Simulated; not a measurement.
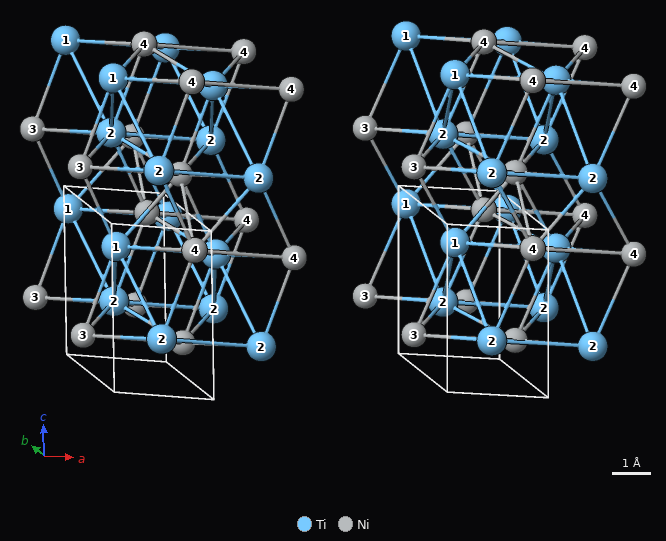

Two geometries of crystalline TiNi (set up in P2_1/m) (coarse preliminary run), drawn at one scale. One is the start of a relaxation, the other its converged end. The picture is a ball-and-stick view of the cell of the calculation, repeated 2 × 2 × 2 with one cell outlined, seen slightly off an axis.

These are results of DFT PBEsol, scalar-relativistic, plane waves, PAW, not measurements. Set-up: plane-wave cutoff 420 eV; k-point mesh 8 × 6 × 4; occupations gaussian; smearing width 0.1 eV; no spin polarisation; cell and atoms relaxed; force threshold 0.05 eV/Å; at most 80 steps.

Which one is relaxed?

Answer. The left one is the relaxed one. After 5 accepted moves (6 points after the start) the energy has fallen by 25.3 meV per atom. Largest force component: 0.62 eV/Å at the start, 0.042 eV/Å at the end. The pressure goes from −3.98 to −0.07 GPa. The SCF was repeated once at an unchanged geometry on a basis and grid sized afresh for the cell, which shifted the energy by 0.1 meV per atom at most. The largest moves relative to the cell, 0.14 Å, are those of Ti1 and Ti2. Ti1 goes along [−2 0 −1]. By element the largest moves are Ti 0.14 Å, Ni 0.05 Å. The volume changes by −3.4 %, with a 2.884 → 2.853 Å (−1.1 %), b 4.110 → 4.015 Å (−2.3 %), c 4.665 → 4.689 Å (+0.5 %), β 98.1° → 100.2°. Among the contacts that change: Ti1–Ni3 2.720 → 2.559 Å, Ti1–Ni3 (another image) 2.473 → 2.584 Å, Ti1–Ti2 3.048 → 2.969 Å, Ti1–Ni4 2.542 → 2.490 Å. The space group stays P2_1/m (No. 11).

Timing: a run of the PBEsol cell relaxation behind this (4 atoms in its input) took 60 s of wall time on one thread of Intel Xeon Platinum 8259CL (Skylake/Cascade Lake), with a peak memory of 0.49 GiB. The command was `dft run input.yaml --threads 1 --pin off --max-ram 2560MiB --backend cpu --events-out ev --progress --plain --runs-dir out`. The host was shared with other jobs. The program was a development build.
